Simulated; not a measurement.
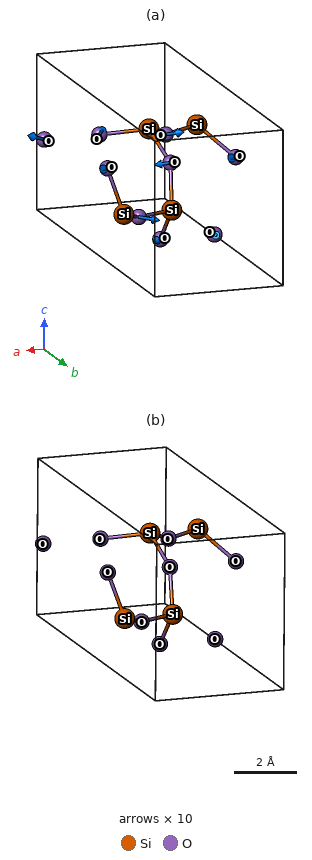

The structure of crystalline SiO2 (set up in Pm) before (top) and after (bottom) a relaxation, at one scale. The blue arrows give the displacements (the part carried along by the change of the cell is left out), 10 times their true length.

Style: ball-and-stick. Shown: the cell of the calculation, from a free direction.

Case: biaxial strain in the a-b plane of +2.0 %; c and atoms relaxed.

Computed with DFT r2SCAN, scalar-relativistic, plane waves, PAW.

The input:
```yaml
crystal:
  lattice:
    - [8.4572348243, 0.0, 0.0]
    - [0.0, 4.4846571356, 2.5384576784]
    - [0.0, -4.4163780652, 2.4178300143]
  atoms:
    - { symbol: Si, position: [0.9370927888, 0.6695332229, 0.34008094] }
    - { symbol: Si, position: [0.4371007507, 0.3396569694, 0.6687069972] }
    - { symbol: Si, position: [0.5629072112, 0.6695332229, 0.34008094] }
    - { symbol: Si, position: [0.0628992493, 0.3396569694, 0.6687069972] }
    - { symbol: O, position: [-0.0041743388, 0.5944250106, 0.5983811587] }
    - { symbol: O, position: [0.534839224, 0.0265248426, 0.4637527473] }
    - { symbol: O, position: [0.25, 0.2776238326, 0.5848436302] }
    - { symbol: O, position: [0.4610713664, 0.4619287208, 0.0302573904] }
    - { symbol: O, position: [0.75, 0.5922436248, 0.2668028927] }
    - { symbol: O, position: [0.0389286336, 0.4619287208, 0.0302573904] }
    - { symbol: O, position: [0.5041743388, 0.5944250106, 0.5983811587] }
    - { symbol: O, position: [0.965160776, 0.0265248426, 0.4637527473] }
basis:
  ecutwfc: 500
kpoints:
  mp_grid: { grid: [4, 6, 6] }
hamiltonian:
  xc: r2scan
scf:
  occupations: { method: gaussian, width: 0.02 }
output:
  forces: true
  stress: true
  eigenvalues: true
  write_density: true
  write_potential: true
  elf: true
  volumetric_format: npy
relax:
  adjacent_minimum: "off"
  f_tol: 0.008
  max_steps: 40
  cell: { stress_tol: 0.015, fix: [a, b, gamma] }
```

Launched with:
```bash
dft run input.yaml --threads 2 --pin off --max-ram 5120MiB --backend cpu --events-out ev --progress --plain --runs-dir out
```

**What changed between the two?**

The run was cut off at its time limit before it had confirmed the relaxation, so the last structure need not be the relaxed one. The atom that moves furthest relative to the cell is O9 (0.080 Å along [0 2 1]). By element the largest moves are O 0.080 Å, Si 0.003 Å. The drawn cell changes as follows: a unchanged at 8.457 Å, b unchanged at 5.153 Å, c 5.035 → 5.058 Å (+0.5 %), α 121.8° → 120.8°; the volume changes by +1.5 %. Some distances before and after: Si2–O11 1.631 → 1.615 Å, Si2–O8 1.595 → 1.611 Å, Si1–O9 1.626 → 1.613 Å, Si1–O10 1.600 → 1.611 Å. Bond angles that change, for instance: Si2–O6–Si3 150.8° → 155.5°, Si1–O9–Si3 153.4° → 157.3°, Si2–O7–Si4 153.6° → 157.1°. The space group stays Pm (No. 6). The energy falls by 3.7 meV per atom in 4 geometry steps. Largest force component: 0.73 eV/Å at the start, 0.00084 eV/Å at the end. Pressure: −1.65 GPa at the start and −1.14 GPa at the end.

Timing: the r2SCAN cell relaxation behind this (12 atoms in its input) was stopped at its time limit after 7.5 min of wall time on 2 threads of Intel Xeon at 2.5 GHz (Skylake/Cascade Lake), with a peak memory of 1.1 GiB. The host was shared, so the time is rough. The program was a development build.
